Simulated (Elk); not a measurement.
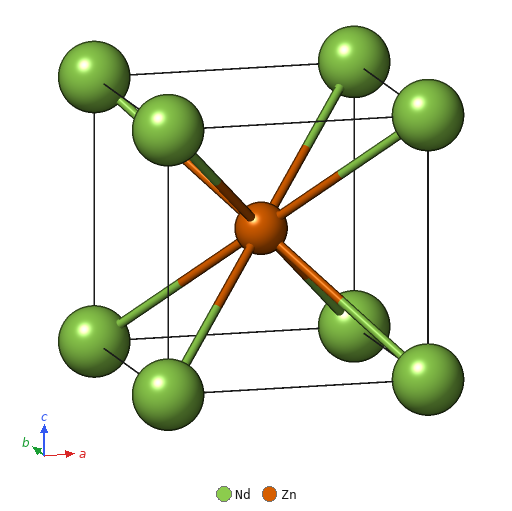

Shown here is a ball-and-stick view of the crystal, taken slightly off an axis. Lines trace the edges of the conventional unit cell.

The bonds drawn are Nd–Zn up to 3.48 Å (cut-off distances).

Read off the composition.

NdZn. The cell holds 1 Nd, 1 Zn, counting shared atoms by their share.

Which of the Bravais lattices applies?

Primitive cubic.

What does the coordination shell of Zn look like?

Each Zn has eight Nd in a cubic arrangement.

In how many dimensions do the bonds extend?

The bonds build a three-dimensional framework.

Origin of the cell: a structure as deposited in the Crystallography Open Database. The cell was then strained or its atoms displaced on purpose. It went into a calculation with Elk.

Time and hardware: the Elk run behind this (2 atoms in its input) took 2.8 min of wall time on one thread (processor not recorded). Launch command: `OMP_NUM_THREADS=1 elk`.
